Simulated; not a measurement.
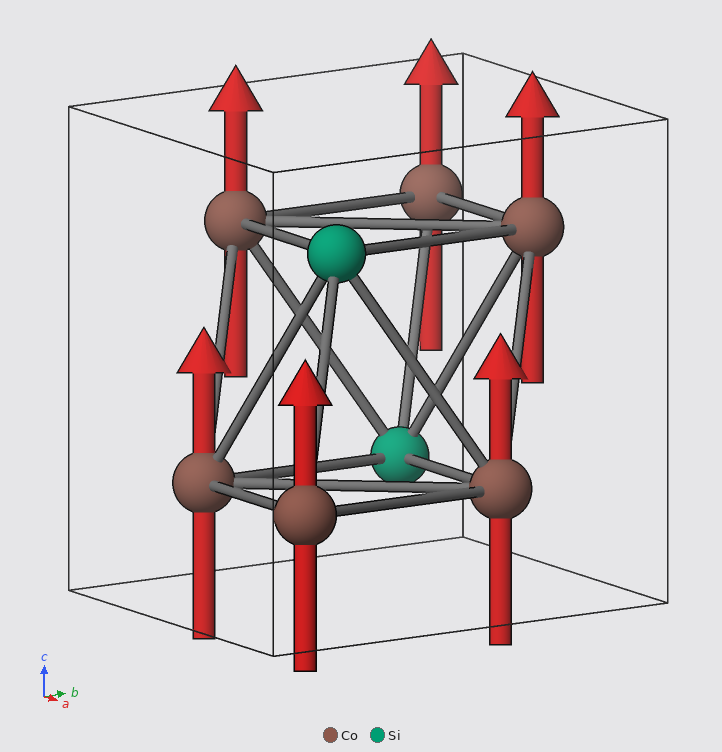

Structure drawing (ball-and-stick), viewed slightly off an axis. Atoms at the boundary of the simulation cell (the box) are drawn once for each face, edge or corner they touch. Arrows are the site magnetic moments above 0.25 μB (those induced on non-metal atoms are left out); longer means larger, and red and blue are up and down (without spin-orbit coupling the axis itself is arbitrary).

This is the state reached for Co$_{3}$Si. Electronic-structure method: DFT PBE, scalar-relativistic, plane waves, PAW. Parameters: cutoff 420 eV, k-point mesh 12×12×10, Gaussian smearing of 0.1 eV, collinear spins.

What is the magnetic arrangement?

Ferromagnetic (within this cell). Site moments: 6 Co +1.0 μB. The net spin moment of the whole cell is 5.8 μB, including what lies between the atoms and on sites without an arrow.

Provenance: a structure listed in the Materials Project. The final geometry of a relaxation with DFT PBE, scalar-relativistic, plane waves, PAW is shown.

Time and hardware: a run of the PBE cell relaxation behind this (8 atoms in its input) took 96 s on 2 threads of AMD EPYC 9R45 (Zen 5), with a peak memory of 1.2 GiB. The host was shared, so the time is rough. The program was a development build.
